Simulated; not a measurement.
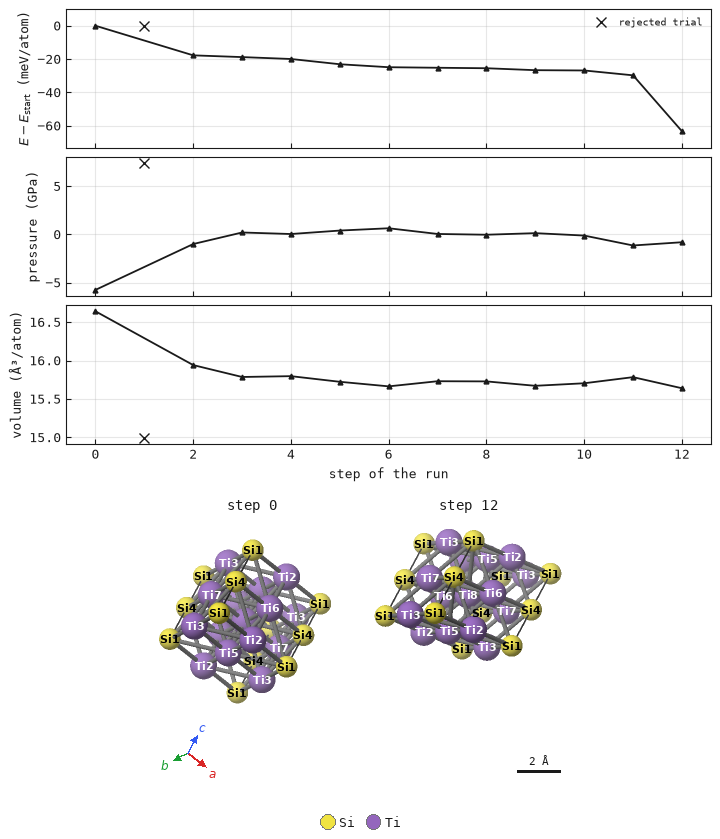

First and last geometry of a relaxation of crystalline Ti3Si (set up in Cmmm), with the history of the run. A ball-and-stick model of the cell of the calculation, seen from a free direction.

Case: 2 of 8 Ti sites taken by Si, cell and atoms relaxed.

These are results of an electronic-structure code, DFT PBE, scalar-relativistic, plane waves, PAW, not measurements. Set-up: plane-wave cutoff 420 eV; k-point mesh 8 × 8 × 8; occupations gaussian; smearing width 0.1 eV; no spin polarisation; cell and atoms relaxed; force threshold 0.015 eV/Å; at most 60 steps.

Q: What do the curves and the structures tell?

A: The run was cut off at its time limit before the relaxation converged, so the last structure is only a point on the way. The atoms keep their places relative to the cell (all moves are under 0.005 Å). Cell: a = b 5.731 → 5.462 Å (−4.7 %), c 5.731 → 6.576 Å (+14.7 %), α 60.0° → 53.0°, β 60.0° → 53.0°, γ 60.0° → 69.2°. Volume −6.0 %. Some distances before and after: Si1–Ti8 4.053 → 3.066 Å, Ti2–Ti7 4.053 → 3.066 Å, Si1–Si4 2.866 → 3.288 Å, Ti2–Ti6 2.866 → 3.288 Å. The space group stays Cmmm (No. 65). Over 11 accepted moves (12 points after the start) the energy falls by 63.3 meV per atom. All forces vanish by symmetry, so only the cell relaxes. The pressure goes from −5.76 to −0.81 GPa. The line search rejected the trial step at point 1 of the run, counted from 0. Cost: 16 min on 1 thread of Intel(R) Xeon(R) Platinum 8259CL CPU @ 2.50GHz (Skylake/Cascade Lake), with other jobs on the host, peak memory 0.77 GiB.
